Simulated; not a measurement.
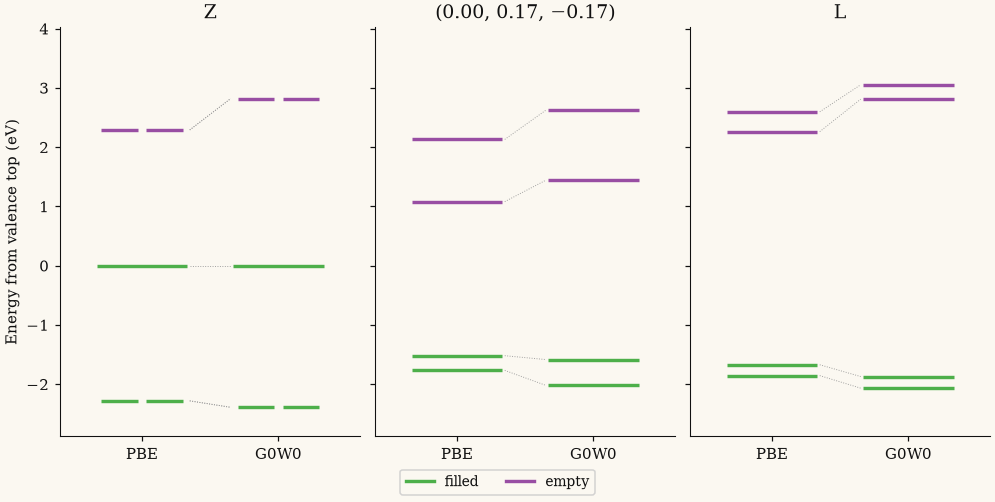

Levels at Z, (0.00, 0.17, −0.17) and L in PBE and in G0W0, each set counted from its own valence top. Degenerate partners of corrected states are drawn at the same energy at named points, and can be missing at the others. In reduced coordinates of the cell that was run, Z is (0.5, 0.5, 0.5) and L is (0.5, 0, 0).

System: WS₂, space group R3m (No. 160), 3 atoms in the primitive cell, relaxed with r2SCAN+rVV10; a = 3.172 Å, c = 18.712 Å (hexagonal axes). Starting point: PBE, built-in PAW set, no spin polarisation, no spin-orbit coupling, 6×6×6 k mesh, 420 eV cutoff, fixed occupations. Many-body step: G0W0 with empty bands 123, screening cutoff 100 eV and frequency treatment contour deformation.

> By how much does the gap open?

Over the k points that were corrected, the smallest gap goes from 1.08 eV in PBE (Z to (0.00, 0.17, −0.17)) to 1.44 eV in G0W0 (Z to (0.00, 0.17, −0.17)), a change of +0.36 eV (+33 %).

> What are the quasiparticle weights at the band edges?

The quasiparticle weight (renormalisation factor) lies between 0.74 and 0.77 for the top filled and first empty levels.

> Is the correction a rigid shift of the empty levels?

Counted from the valence top, the lowest empty level moves by +0.53 eV at Z, +0.36 eV at (0.00, 0.17, −0.17) and +0.55 eV at L; over the 14 points that were corrected the shifts run from +0.36 to +0.55 eV: a spread of 0.19 eV on a mean of 0.46 eV, so one scissor shift doesn't describe this level. Only two empty levels a point were corrected, so a higher one could drop under them. At (0.00, 0.33, 0.33) two empty levels change order: the one that is lowest in PBE moves by +0.50 eV. The top filled level also moves against the valence top, by −0.20 eV at L.

| k point | PBE direct gap (eV) | G0W0 direct gap (eV) |
| --- | --- | --- |
| Z | 2.29 | 2.82 |
| (0.00, 0.17, −0.17) | 2.60 | 3.03 |
| L | 3.93 | 4.68 |

Spin-orbit coupling is left out, which matters for W. The k mesh is thin for GW. Bands, cutoffs and mesh are finite, so these values aren't at the basis limit.

Time and hardware: the run behind this (3 atoms in its input) needed 40 s on one NVIDIA H100 GPU, with 2 threads of AMD EPYC 7R13 (Zen 3). The host was shared, so the time is rough. The program was a development build.
